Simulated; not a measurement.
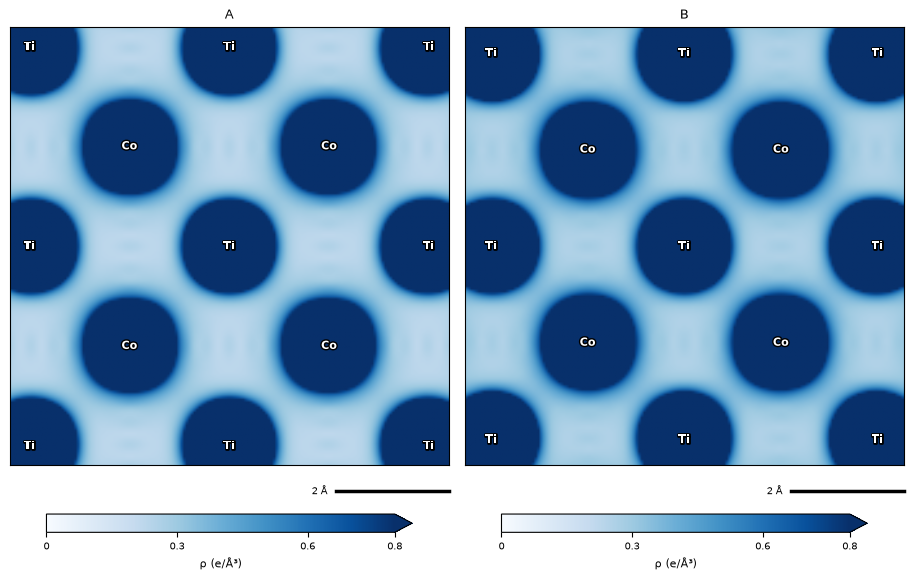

TiCo₃. The valence pseudo-density of two cells that differ in size, on the (001) plane of each (indices in the axes of the calculation cell), at one length scale and on one colour scale: A has 11.2 Å³ an atom and B 10.2.

Space group Pm-3m; spin-polarised.

Method: DFT r2SCAN, scalar-relativistic, plane waves, PAW.

Core electrons are frozen (PAW), and the valence fields are smoothed inside the atomic spheres.

The larger cell:

```
Ti Co
1.0
     3.55063    0.00000    0.00000
     0.00000    3.55063    0.00000
     0.00000    0.00000    3.55063
Ti Co
1 3
Cartesian
  0.0000 0.0000 0.0000
  0.0000 1.7753 1.7753
  1.7753 0.0000 1.7753
  1.7753 1.7753 0.0000
```

The smaller cell: a = 3.437 Å, b = 3.437 Å, c = 3.437 Å, α = 90.00°, β = 90.00°, γ = 90.00°.

What changes from the larger cell to the smaller?

From the larger cell to the smaller, the shortest Ti–Co contact goes from 2.51 to 2.43 Å, and the density at its midpoint from 0.32 to 0.36 e/Å³; the pressure goes from 7 to 35 GPa; the largest moment (Co) goes from 1.3 to 1.2 μB.

Cost: of two timed runs behind this (r2SCAN single point; inputs of 4 atoms), the shorter needed 2.5 min of wall time and the longer 2.8 min, on one thread of Intel Xeon at 2.5 GHz (Skylake/Cascade Lake). The hosts were shared, so the times are rough. The program was a development build.
